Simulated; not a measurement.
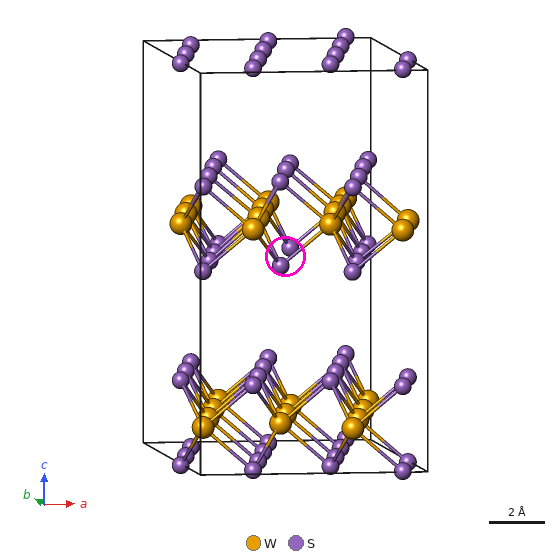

The image is a ball-and-stick drawing of a crystal, viewed slightly off an axis. The lines enclose the supercell; boundary atoms appear with their images. The host is WS$_{2}$, in a cell of 66 sites, and the cell carries a charge of -1. A ring marks the defect's site.

What kind of defect was put in?

A sulfur vacancy. Around the empty site lie three W at about 2.4 Å.

All computed values are from DFT PBE, scalar-relativistic, plane waves, PAW. Settings: a basis cut at 420 eV, k-points on a 2×2×2 grid, Gaussian smearing of 0.01 eV, collinear spins.

Does the cell have a net magnetic moment?

Yes, a net moment of 1.0 μB per cell in this solution.

The atoms were relaxed in the host's cell with DFT PBE, scalar-relativistic, plane waves, PAW.

The PBE relaxation behind this (65 atoms in its input) took 7.7 min of wall time on 8 threads of Intel Xeon Platinum 8259CL (Skylake/Cascade Lake), with a peak memory of 16 GiB. The machine was shared with other jobs. The program was a development build.
